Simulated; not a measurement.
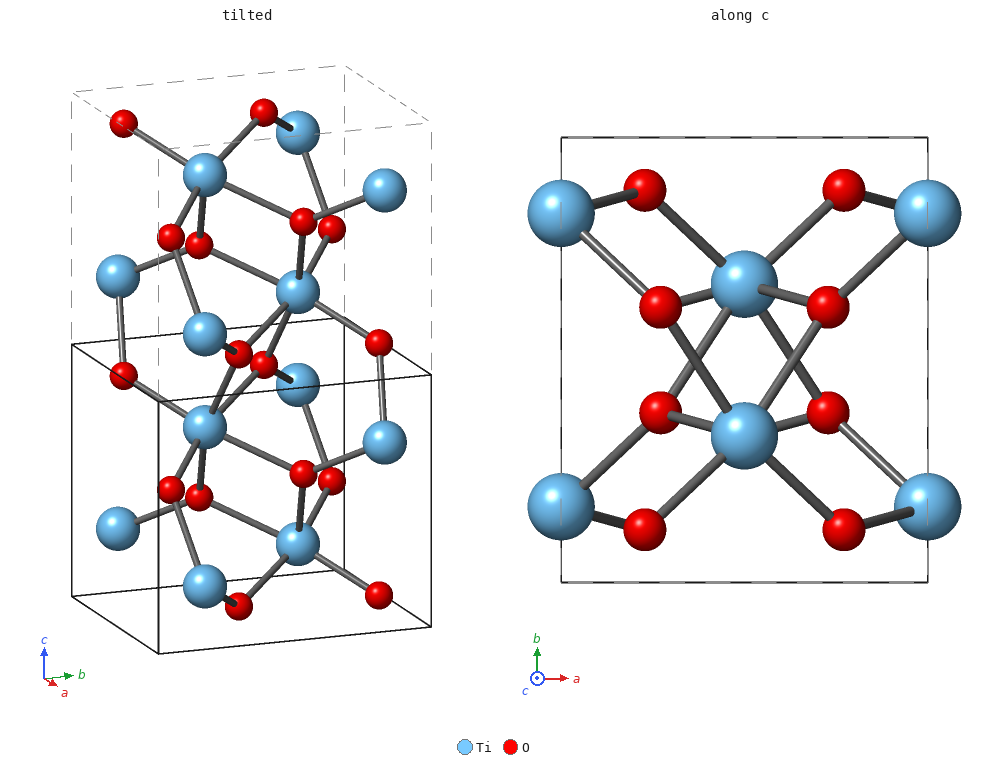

Ball-and-stick drawing of the structure, looking slightly off an axis and along the c axis. The conventional unit cell (solid box) is repeated to 1×1×2 cells.

Summary of the structure:

The stoichiometry is TiO2. The structure has Pbcn (No. 60) symmetry and a primitive orthorhombic lattice. Atoms per cell: 12 (4 Ti, 8 O). About every Ti there are six O in a distorted octahedral arrangement. Around each O lie three Ti. Not all metal-metal contacts are counted. The bonds build a three-dimensional framework.

It goes back to a structure as deposited in the Crystallography Open Database. Earlier steps of the study may have refined or changed the cell and positions. The program was used for an electronic-structure calculation on it.

At this level of theory the cell isn't at rest (compressed, at 6 GPa), so its distances can differ from those at equilibrium, the more so the softer the solid.

Timing: the run behind this (12 atoms in its input) needed 10 s of wall time on one thread of Intel Xeon Platinum 8488C (Sapphire Rapids), with a peak memory of 0.52 GiB. The host was shared, and the program was a development build.
